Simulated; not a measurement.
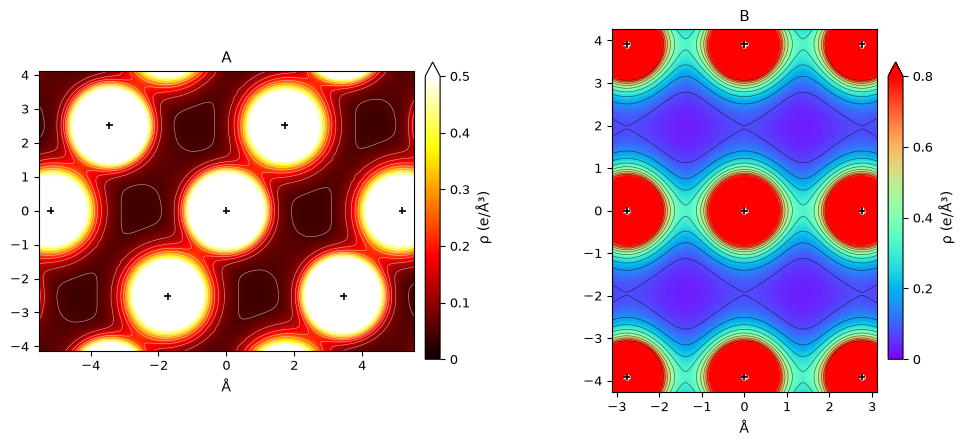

The valence electron density of 2 systems, each on a plane through atoms (crosses mark nuclei in the plane).

Method: DFT, r2SCAN, PAW with the program's default frozen-core files, scalar-relativistic.

System 1: As, the (101) plane of the conventional cell. Space group Pm-3m; computed pressure about −5 GPa in this cell; computed without spin polarisation.

System 2: LaSe, the (110) plane of the conventional cell. Space group R-3m; a structure from a database of computed crystals, not necessarily the ambient phase; changed on purpose from its base cell (equal xy, yz and zx shear strains of -2 %, PAW files); computed without spin polarisation.

```
CELL_PARAMETERS angstrom
3.08196 0.00000 -3.08196
-3.08196 3.08196 0.00000
5.98083 5.98083 5.98083
ATOMIC_POSITIONS crystal
La 0.00000 0.00000 0.00000
La 0.66667 0.33333 0.33333
La 0.33333 0.66667 0.66667
Se 0.33333 0.66667 0.16667
Se 0.00000 0.00000 0.50000
Se 0.66667 0.33333 0.83333
```

### Which map belongs to which system?

Panel A is system 2, LaSe: the plane holds La and Se. La–Se (3.05 Å): the density is about 0.21 e/Å³ at the midpoint. Panel B is system 1, As: the plane holds As. As–As (2.77 Å): ρ is about 0.33 e/Å³ halfway.

Of two timed runs behind this, the shorter needed 4.8 s of wall time and the longer 18 s, on one thread (processor not recorded). Launch command: `dft run input.yaml --threads 1 --pin off --max-ram 2048MiB --backend cpu --events-out ev --progress --plain --runs-dir out`. The program was a development build.
